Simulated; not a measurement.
## Ti$_{3}$Si: geometry relaxation (part 2 of 2)

Ti$_{3}$Si (P6₃/mmc, 8 atoms in the cell); DFT LDA, scalar-relativistic, plane waves, PAW, no spin polarisation; cutoff 420 eV, 6×6×8 k-mesh, Fermi–Dirac smearing of 0.15 eV. The structure derives from a Materials Project entry. It belongs to a series of runs on one base structure; here: cell and atoms relaxed tightly for response.

Geometry of the input (Å; fractional positions):
```
5.5201  0.0000  0.0000
-2.7601  4.7806  0.0000
0.0000  0.0000  4.4384
Ti 0.3432  0.1716  0.7500
Ti 0.8284  0.1716  0.7500
Ti 0.8284  0.6568  0.7500
Ti 0.6568  0.8284  0.2500
Ti 0.1716  0.8284  0.2500
Ti 0.1716  0.3432  0.2500
Si 0.3333  0.6667  0.7500
Si 0.6667  0.3333  0.2500
```

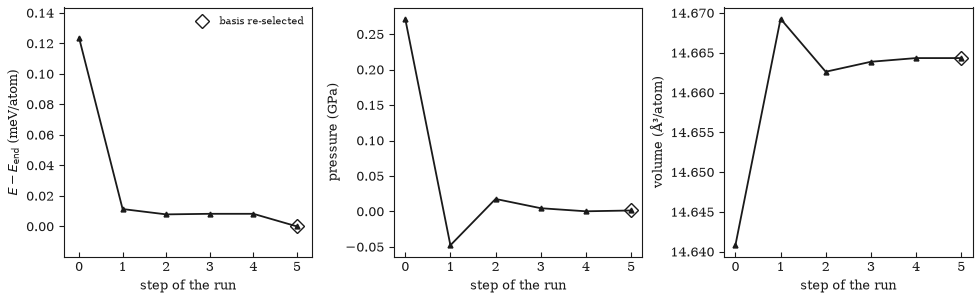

**Figure 1.** Progress of the relaxation, step by step (the first geometry is step 0 here and step 1 in the log). No atom moves by more than 0.005 Å relative to the cell. After 4 geometry steps the energy has fallen by 0.1 meV per atom. The largest force component goes from 0.031 to under 0.0001 eV/Å. Pressure: 0.27 GPa at the start and 0.00 GPa at the end. A last SCF at the same geometry on a re-selected plane-wave basis shifts the energy by next to nothing (0.0 meV per atom).

```
basis re-selected at this cell: Δ(F+E_penalty+E_count) = -6.640e-5 eV, ΔP = +0.001 GPa vs the last step (what re-selecting the basis moved, of the pressure what is left beyond the Pulay correction that the steps carried, after the strain that the cell walked since its last selection, with what the two solves' SCF thresholds leave and, on support functions, any second-order correction that the steps lacked; it is no measure of the basis error at this ecutwfc). This SCF's stress stands 3.19e-3 GPa from its target on what of the cell is left free (relax.cell.stress_tol is 1.00e-2 GPa) and its largest allowed force component is 3.28e-6 eV/Å (relax.f_tol is 1.00e-3 eV/Å): within both
SCF converged after 9 iterations
Free energy (F): -15923.617921 eV
Harris-Foulkes:  -15923.617921 eV  (|F-HF|=3.64e-12)
Internal energy: -15923.053547 eV  (E = F + TS)
E sigma→0 (E₀):  -15923.335734 eV
Entropy (-TS):   -0.564374 eV (-70.547 meV/atom)
Fermi energy:    14.375099 eV
--- Per-component energies (eV) ---
  E_band       = -779.394864
  E_kinetic    = 1738.976475
  E_local      = -5052.631257  (includes V_loc(G=0)·N_el)
  E_nonlocal   = 128.246325
  E_hartree    = 2142.167276
  E_xc         = -698.749206
  E_vxc        = -836.209922  (∫ρ·V_xc dr)
  E_paw        = -6970.364498  (= ΣΔE_a)
  E_vpaw       = -1042.111648  (= ΣTr[D̂ρ^β])
  E_aug_tail   = 0.000610  (compensation charges beyond the density's cutoff)
  E_ewald      = -7212.823636
  E_core_change = 2.124363  (= ΣΔE_core)
  E_smearing   = -0.564374  (= −TS)
  E_closure    = 0.000000  (closes the sum)
  Σ components = -15923.617921   (vs F -15923.617921, Δ=0.00e0)
--- Forces (eV/Å), atoms counted from 1 ---
  atom   1  Ti    -0.00000284    -0.00000164     0.00000000
  atom   2  Ti     0.00000284    -0.00000164     0.00000000
  atom   3  Ti    -0.00000000     0.00000328     0.00000000
  atom   4  Ti     0.00000284     0.00000164     0.00000000
  atom   5  Ti    -0.00000284     0.00000164     0.00000000
  atom   6  Ti    -0.00000000    -0.00000328     0.00000000
  atom   7  Si     0.00000000     0.00000000     0.00000000
  atom   8  Si     0.00000000    -0.00000000     0.00000000
  max |Σ_I F_I| component: 1.85e-17 eV/Å
--- Stress (GPa, compression-positive) ---
        0.000397      -0.000000       0.000000
        0.000000       0.000397       0.000000
        0.000000       0.000000       0.003194
  P = ⅓ Tr σ = 0.0013 GPa (0.013 kbar)
--- Band table (eV; the first three rows and the last of 35) ---
  k-point 0: bands = ["-41.6124", "-41.4539", "-41.4453", "-41.4453", "-41.3701", "-41.3701", "-18.5735", "-18.5381", "-18.3804", "-18.3684", "-18.3684", "-18.2800", "-18.2800", "-18.2344", "-18.2344", "-18.0545", "-17.8964", "-17.8964", "-17.8131", "-17.7958", "-17.6813", "-17.6813", "-17.6753", "-17.6753", "4.5832", "6.5823", "10.7091", "11.1881", "11.1881", "11.4654", "11.4654", "11.5670", "12.1662", "12.5211", "12.5690", "12.5690", "12.9443", "12.9443", "13.7549", "14.2651", "14.8796", "14.8796", "14.9437", "14.9906", "14.9906", "16.2430", "16.2430", "16.3769", "16.6005"]
  k-point 1: bands = ["-41.6065", "-41.4600", "-41.4424", "-41.4424", "-41.3729", "-41.3729", "-18.5705", "-18.5349", "-18.4107", "-18.4107", "-18.3645", "-18.3050", "-18.3050", "-18.1747", "-18.1747", "-18.0449", "-17.8870", "-17.8870", "-17.8376", "-17.8058", "-17.6814", "-17.6814", "-17.6764", "-17.6764", "4.6888", "6.5367", "10.8154", "11.1844", "11.2113", "11.2113", "11.5823", "11.5823", "11.9828", "12.6392", "12.6392", "12.8126", "12.8126", "12.8485", "13.7762", "14.3825", "14.8180", "14.8180", "15.0360", "15.0360", "15.0437", "16.2244", "16.2838", "16.2838", "16.4934"]
  k-point 2: bands = ["-41.5894", "-41.4773", "-41.4342", "-41.4342", "-41.3811", "-41.3811", "-18.5625", "-18.5309", "-18.4614", "-18.4614", "-18.3630", "-18.3630", "-18.3137", "-18.0748", "-18.0748", "-18.0173", "-17.9064", "-17.8728", "-17.8728", "-17.8344", "-17.6822", "-17.6822", "-17.6791", "-17.6791", "4.9837", "6.4050", "10.6285", "10.8167", "11.2909", "11.2909", "11.8989", "11.8989", "11.9028", "12.5161", "12.5161", "12.8294", "12.8294", "13.2721", "13.8206", "14.5460", "14.6568", "14.6568", "15.0190", "15.0190", "15.3373", "15.8991", "16.2702", "16.2702", "16.2739"]
  k-point 34: bands = ["-41.4904", "-41.4904", "-41.4514", "-41.4514", "-41.4077", "-41.4077", "-18.4476", "-18.4476", "-18.3608", "-18.3608", "-18.2773", "-18.2773", "-18.1398", "-18.1398", "-18.1279", "-18.1279", "-17.9763", "-17.9763", "-17.8613", "-17.8613", "-17.8263", "-17.8263", "-17.7260", "-17.7260", "6.4376", "6.4376", "9.5902", "9.5902", "10.6624", "10.6624", "12.0579", "12.0579", "12.3923", "12.3923", "13.6954", "13.6954", "13.7537", "13.7537", "13.9445", "13.9445", "14.7577", "14.7577", "15.0724", "15.0724", "15.2428", "15.2428", "15.7089", "15.7089", "16.0873"]
--- Relaxed structure (5 steps of the walk, 5 accepted, 1 SCFs on fresh bases) ---
  F+E_penalty+E_count = -15923.61792135 eV   max|allowed force component| = 3.276e-6 eV/Å   (the final SCF, on the basis selected at the relaxed cell)
  cell:  # Å, volume = 117.3147 Å³
    - [5.515833496852077, 2.8845006357771262e-11, 0.0]
    - [-2.7579167484510188, 4.776851931304629, 0.0]
    - [0.0, 0.0, 4.4524528778995425]
  atoms:
    - { symbol: Ti, position: [0.3427272437719523, 0.17136362188597612, 0.75] }
    - { symbol: Ti, position: [0.8286363781140239, 0.17136362188597612, 0.75] }
    - { symbol: Ti, position: [0.8286363781140237, 0.6572727562280477, 0.75] }
    - { symbol: Ti, position: [0.6572727562280476, 0.8286363781140239, 0.24999999999999997] }
    - { symbol: Ti, position: [0.17136362188597612, 0.8286363781140237, 0.24999999999999997] }
    - { symbol: Ti, position: [0.17136362188597612, 0.34272724377195224, 0.24999999999999997] }
    - { symbol: Si, position: [0.33333333333333315, 0.6666666666666665, 0.75] }
    - { symbol: Si, position: [0.6666666666666667, 0.33333333333333326, 0.24999999999999997] }
```

## Trajectory as extended XYZ (Å, eV, eV/Å), 6 frames, from step=1 to step=6
```
8
Lattice="5.5201 0.0000 0.0000 -2.7601 4.7806 0.0000 0.0000 0.0000 4.4384" Properties=species:S:1:pos:R:3:forces:R:3 step=1 energy=-15923.61693 pressure_GPa=0.27
Ti    1.4209    0.8204    3.3288   -0.0268  -0.0155   0.0000
Ti    4.0992    0.8204    3.3288    0.0268  -0.0155   0.0000
Ti    2.7601    3.1398    3.3288    0.0000   0.0310   0.0000
Ti    1.3391    3.9602    1.1096    0.0268   0.0155   0.0000
Ti   -1.3391    3.9602    1.1096   -0.0268   0.0155   0.0000
Ti    0.0000    1.6407    1.1096    0.0000  -0.0310   0.0000
Si    0.0000    3.1870    3.3288    0.0000   0.0000   0.0000
Si    2.7601    1.5935    1.1096    0.0000   0.0000   0.0000
8
Lattice="5.5172 0.0000 0.0000 -2.7586 4.7780 0.0000 0.0000 0.0000 4.4518" Properties=species:S:1:pos:R:3:forces:R:3 step=2 energy=-15923.61783 pressure_GPa=-0.05
Ti    1.4182    0.8188    3.3388    0.0001   0.0001   0.0000
Ti    4.0990    0.8188    3.3388   -0.0001   0.0001   0.0000
Ti    2.7586    3.1404    3.3388    0.0000  -0.0001   0.0000
Ti    1.3404    3.9592    1.1129   -0.0001  -0.0001   0.0000
Ti   -1.3404    3.9592    1.1129    0.0001  -0.0001   0.0000
Ti    0.0000    1.6376    1.1129    0.0000   0.0001   0.0000
Si    0.0000    3.1854    3.3388    0.0000   0.0000   0.0000
Si    2.7586    1.5927    1.1129    0.0000   0.0000   0.0000
8
Lattice="5.5156 0.0000 0.0000 -2.7578 4.7767 0.0000 0.0000 0.0000 4.4523" Properties=species:S:1:pos:R:3:forces:R:3 step=3 energy=-15923.61786 pressure_GPa=0.02
Ti    1.4176    0.8185    3.3392    0.0017   0.0010   0.0000
Ti    4.0980    0.8185    3.3392   -0.0017   0.0010   0.0000
Ti    2.7578    3.1397    3.3392    0.0000  -0.0020   0.0000
Ti    1.3402    3.9582    1.1131   -0.0017  -0.0010   0.0000
Ti   -1.3402    3.9582    1.1131    0.0017  -0.0010   0.0000
Ti    0.0000    1.6370    1.1131    0.0000   0.0020   0.0000
Si    0.0000    3.1844    3.3392    0.0000   0.0000   0.0000
Si    2.7578    1.5922    1.1131    0.0000   0.0000   0.0000
8
Lattice="5.5156 0.0000 0.0000 -2.7578 4.7767 0.0000 0.0000 0.0000 4.4526" Properties=species:S:1:pos:R:3:forces:R:3 step=4 energy=-15923.61786 pressure_GPa=0.00
Ti    1.4179    0.8186    3.3395   -0.0016  -0.0009   0.0000
Ti    4.0978    0.8186    3.3395    0.0016  -0.0009   0.0000
Ti    2.7578    3.1395    3.3395    0.0000   0.0019   0.0000
Ti    1.3399    3.9581    1.1132    0.0016   0.0009   0.0000
Ti   -1.3399    3.9581    1.1132   -0.0016   0.0009   0.0000
Ti    0.0000    1.6372    1.1132    0.0000  -0.0019   0.0000
Si    0.0000    3.1844    3.3395    0.0000   0.0000   0.0000
Si    2.7578    1.5922    1.1132    0.0000   0.0000   0.0000
8
Lattice="5.5158 0.0000 0.0000 -2.7579 4.7769 0.0000 0.0000 0.0000 4.4525" Properties=species:S:1:pos:R:3:forces:R:3 step=5 energy=-15923.61786 pressure_GPa=0.00
Ti    1.4178    0.8186    3.3393    0.0000   0.0000   0.0000
Ti    4.0980    0.8186    3.3393    0.0000   0.0000   0.0000
Ti    2.7579    3.1397    3.3393    0.0000   0.0000   0.0000
Ti    1.3401    3.9583    1.1131    0.0000   0.0000   0.0000
Ti   -1.3401    3.9583    1.1131    0.0000   0.0000   0.0000
Ti    0.0000    1.6372    1.1131    0.0000   0.0000   0.0000
Si    0.0000    3.1846    3.3393    0.0000   0.0000   0.0000
Si    2.7579    1.5923    1.1131    0.0000   0.0000   0.0000
8
Lattice="5.5158 0.0000 0.0000 -2.7579 4.7769 0.0000 0.0000 0.0000 4.4525" Properties=species:S:1:pos:R:3:forces:R:3 step=6 energy=-15923.61792 pressure_GPa=0.00
Ti    1.4178    0.8186    3.3393    0.0000   0.0000   0.0000
Ti    4.0980    0.8186    3.3393    0.0000   0.0000   0.0000
Ti    2.7579    3.1397    3.3393    0.0000   0.0000   0.0000
Ti    1.3401    3.9583    1.1131    0.0000   0.0000   0.0000
Ti   -1.3401    3.9583    1.1131    0.0000   0.0000   0.0000
Ti    0.0000    1.6372    1.1131    0.0000   0.0000   0.0000
Si    0.0000    3.1846    3.3393    0.0000   0.0000   0.0000
Si    2.7579    1.5923    1.1131    0.0000   0.0000   0.0000
```

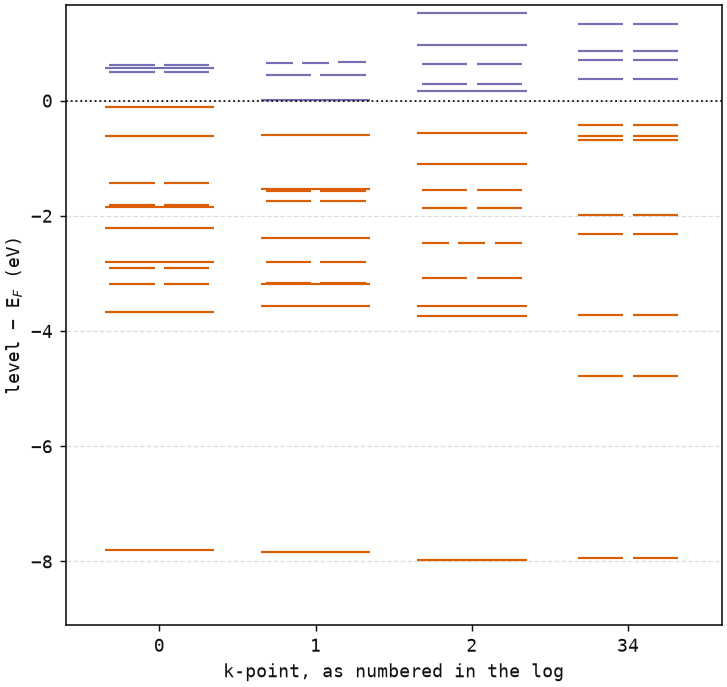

**Figure 2.** Kohn–Sham levels near the Fermi level (dotted) at the few k-points that the log prints; levels within 0.02 eV of each other stand side by side. The system is metallic on the full mesh.

## Key numbers

| quantity | value |
| --- | --- |
| outcome | converged |
| space group (tolerance 0.01 Å) | P6₃/mmc (194) |
| electrons treated | 80 |
| free energy | −15923.6179 eV |
| Fermi energy | 14.375 eV |
| gap on the k-point mesh | none (metallic) |
| pressure | 0.00 GPa |
| final volume | 117.31 Å³ |
| largest force (length of the vector) at the end | under 0.001 eV/Å |
| final cell | a = 5.516 Å, b = 5.516 Å, c = 4.452 Å, α = 90.00°, β = 90.00°, γ = 120.00° |
| hardware | 4 threads of Intel Xeon @ 2.50GHz (Skylake/Cascade Lake), 189 GiB of memory available, shared host |
| wall time | 45 s (CPU time 2.7 min) |
| peak memory | 0.59 GiB |

## Remarks

Results are sensitive to the k-point mesh.
